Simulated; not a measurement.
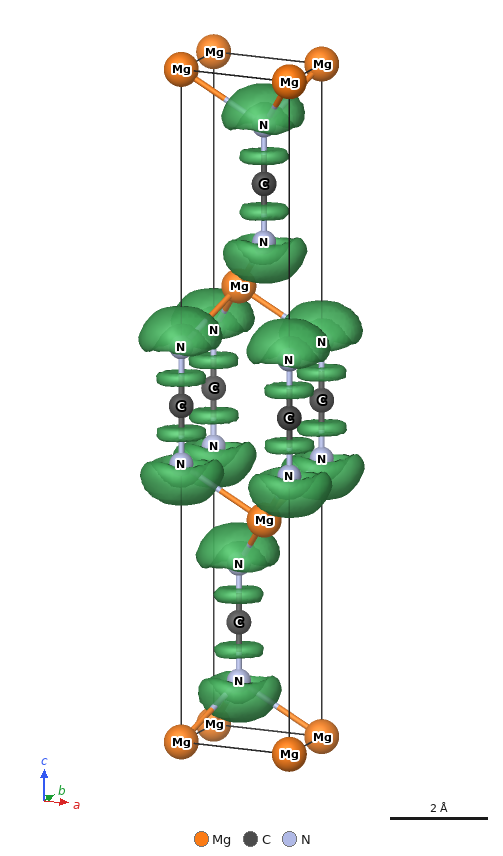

Figure 1: MgCN$_{2}$. Isosurface of the electron localisation function at 0.8 (green), seen slightly off an axis. Only the valence region is drawn (cores and ρ < 0.01 e/Å³ removed). Sticks mark near contacts.

Space group R-3m; a structure from a database of computed crystals, not necessarily the ambient phase; not relaxed (largest force 0.8 eV/Å); computed pressure about 13 GPa in this cell.

Method: DFT PBEsol, scalar-relativistic, plane waves, PAW.

In a PAW calculation such maps are meaningful between the atoms, not at the nuclei.

Q: Where are the electrons localised?

A: The ELF exceeds this value in six regions between bonded C–N atoms (shared pairs) and six regions wrapped around N (the valence shell of each), counted in one cell of 12 atoms. Any copies at cell faces, edges or corners count once.

Values along the shortest contacts:
C–N (1.23 Å): the ELF peaks at about 0.85 between the atoms (inside overlapping PAW spheres, so only a guide): a short, multiple covalent bond. Mg–N (2.10 Å): the ELF peaks at about 0.90 in the valence shell of N, 0.7 Å from its nucleus, and falls to about 0.05 next to Mg; a largely ionic contact.

Q: Metal or insulator at this level of theory?

A: It is gapped, with a Kohn–Sham gap of 3.3 eV on the k-point mesh, an upper bound to the gap of this method.

Run time: the PBEsol single point behind this (4 atoms in its input) took 4.8 s on one thread of Arm Neoverse V2, with a peak memory of 0.34 GiB. The command was `dft run input.yaml --threads 1 --pin off --max-ram 2048MiB --backend cpu --events-out ev --progress --plain --runs-dir out`. The host was shared, so the time is rough. The program was a development build.
